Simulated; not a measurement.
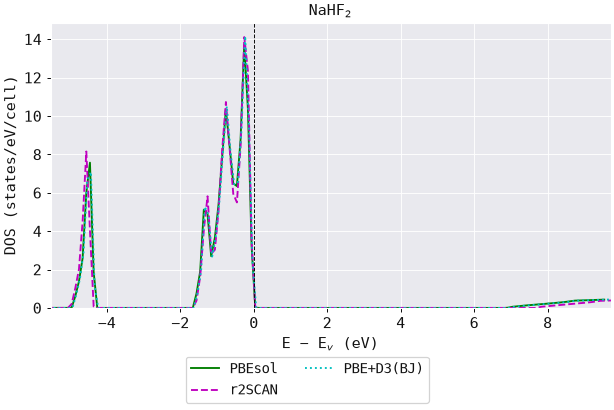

Total densities of states of NaHF2, space group R-3m (No. 166), 4 atoms in the cell, by three methods on the same cell. Each is counted from its own valence-band top.

> What changes from one method to the other?

PBEsol gives a gap of 6.89 eV, r2SCAN gives a gap of 7.69 eV and PBE+D3(BJ) gives a gap of 6.94 eV.

Settings. PBEsol: DFT PBEsol, scalar-relativistic, plane waves, PAW, no spin polarisation, 9×9×9 k mesh, 420 eV cutoff, Gaussian smearing of 0.02 eV. r2SCAN: DFT r2SCAN, scalar-relativistic, plane waves, PAW, no spin polarisation, 9×9×9 k mesh, 500 eV cutoff, Gaussian smearing of 0.02 eV. PBE+D3(BJ): DFT PBE+D3(BJ), scalar-relativistic, plane waves, PAW, no spin polarisation, 9×9×9 k mesh, 420 eV cutoff.

Run times: 3 timed runs behind this (inputs of 4 atoms) took 33 to 42 s of wall time each, on one thread of Intel Xeon Platinum 8488C (Sapphire Rapids). The hosts were shared with other jobs. The program was a development build.
